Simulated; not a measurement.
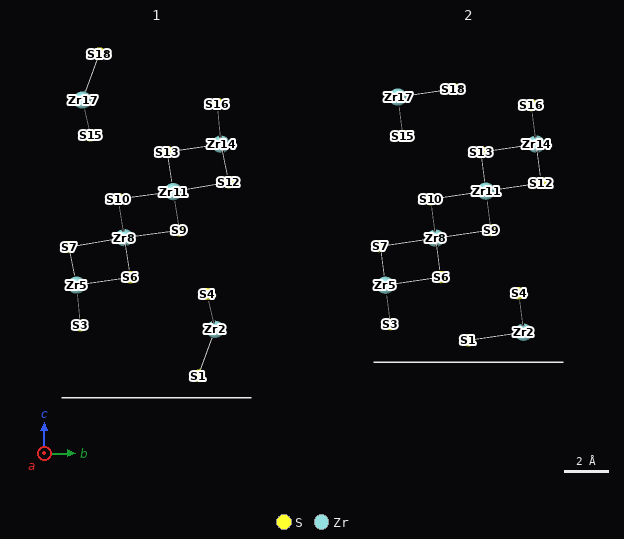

Two geometries of a slab of composition ZrS2 (cut from the P-3m1 phase), drawn at one scale. One is the start of a relaxation, the other its converged end. Style: ball-and-stick. Shown: the 2 × 1 repeat of the cell, outlined in the plane, without the vacuum (origin shifted), along the a axis.

Theory: DFT PBEsol, scalar-relativistic, plane waves, PAW. Settings: plane-wave cutoff 420 eV; k-point mesh 7 × 3 × 1; occupations gaussian; smearing width 0.05 eV; no spin polarisation; dipole correction; atoms relaxed in a fixed cell; force threshold 0.02 eV/Å; at most 60 steps.

### Which geometry has the lower energy?

Structure 1 is the relaxed one. Case: (1 0 2) slab, atoms relaxed. The slab is the (1 0 2) face of ZrS2. The largest moves relative to the structure's centre, 2.50 Å, are those of S1 and S18. S1 goes at 50° to the normal (−c side). By element the largest moves are S 2.50 Å, Zr 0.21 Å. The cell doesn't change. Some distances before and after: S1–Zr2 2.549 → 2.258 Å, S4–Zr5 2.549 → 2.684 Å, S15–Zr17 2.549 → 2.456 Å, S13–Zr14 2.549 → 2.481 Å. Bond angles that change, for instance: S16–Zr17–S18 180.0° → 114.2°, S15–Zr17–S18 90.7° → 124.4°, S15–Zr17–S16 89.3° → 95.9°. Over 17 geometry steps the energy falls by 3.038 eV per cell of the calculation. The largest force component goes from 2.7 to 0.0033 eV/Å.

Time and hardware: the PBEsol relaxation behind this (18 atoms in its input) took 18 min of wall time on 2 threads of Arm Neoverse V1, with a peak memory of 1.4 GiB. Launch command: `dft run input.yaml --threads 2 --pin off --max-ram 5120MiB --backend cpu --events-out ev --progress --plain --runs-dir out`. The host was shared with other jobs. The program was a development build.
